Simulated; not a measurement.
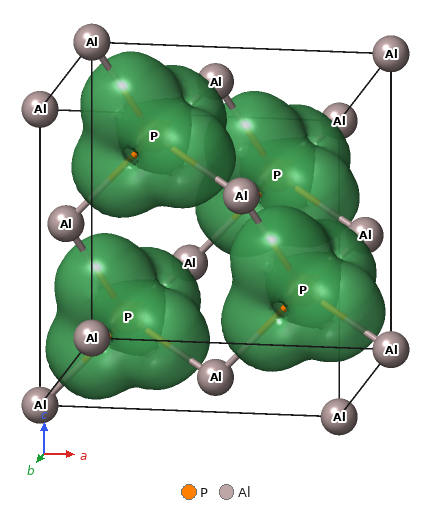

AlP. Isosurface of the ELF at 0.7 (green), seen at an oblique angle. Only the valence region is drawn (cores and ρ < 0.01 e/Å³ removed). Sticks mark near contacts.

Space group F-43m.

All numbers below come from Kohn-Sham DFT of a periodic cell, HSEsol, PseudoDojo PBEsol stringent.

Core electrons are replaced by pseudopotentials, and the valence fields are smoothed inside the atomic spheres.

**What do the ELF domains correspond to?**

The ELF exceeds this value in four regions on P in which the atom's valence shell and bonds are merged, counted in one cell of 8 atoms. Regions shared between cells count once.

Values along the shortest contacts:
Al–P (2.36 Å): the ELF peaks at about 0.95 between the atoms, as expected for localised, covalent bonding.

Timing: the run behind this (2 atoms in its input) needed 13 s of wall time on one thread of Arm Neoverse V1, with a peak memory of 0.47 GiB. The host was shared, and the program was a development build.
